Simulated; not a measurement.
The structure in question:

```
Lu Ni C
1.0
     3.20056    0.00000    0.00000
     0.00000    4.13726    0.00000
     0.00000    0.00000    5.49007
Lu Ni C
2 2 4
Direct
  0.00000 0.50000 0.49823
  0.00000 0.00000 0.99823
  0.50000 0.50000 0.88891
  0.50000 0.00000 0.38891
  0.50000 0.65414 0.19893
  0.50000 0.34586 0.19893
  0.50000 0.15414 0.69893
  0.50000 0.84586 0.69893
```

Question: Characterise the structure given above.

Answer: Chemical formula LuNiC2. It belongs to space group Amm2 (No. 38) and has a base-centred orthorhombic lattice. Cell content 2 Lu, 2 Ni, 4 C; Z = 2. Lu is coordinated by eight C at 2.38 to 2.41 Å. About every Ni there are four C at 1.77 to 1.82 Å. Each C has four Lu, two Ni and one C (2.38 to 2.41 Å to Lu, 1.77 to 1.82 Å to Ni, 1.28 Å to C). The bonds build a three-dimensional framework.

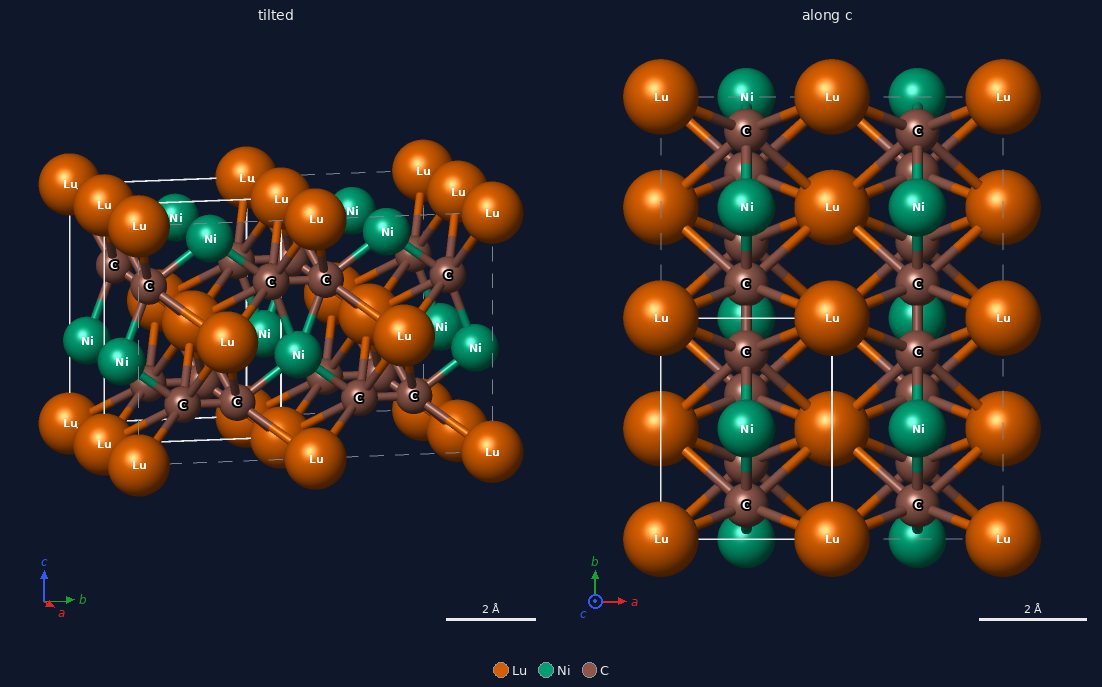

View slightly off an axis and along the c axis, drawn as a ball-and-stick model. The structure is repeated 2×2×1 times; solid lines mark one conventional unit cell.

Its origin is a structure listed in the Materials Project. The cell was then strained or its atoms displaced on purpose. The program was used for an electronic-structure calculation on it.

At this level of theory the cell isn't at rest (compressed, at 75 GPa and force components up to 3.6 eV/Å), so its distances can differ from those at equilibrium, the more so the softer the solid.

Run time: the run behind this (4 atoms in its input) took 1.8 min of wall time on 2 threads of Arm Neoverse V2, with a peak memory of 0.62 GiB. The command was `dft run input.yaml --threads 2 --pin off --max-ram 6144MiB --backend cpu --events-out ev --progress --plain --runs-dir out`. The host was shared with other jobs. The program was a development build.
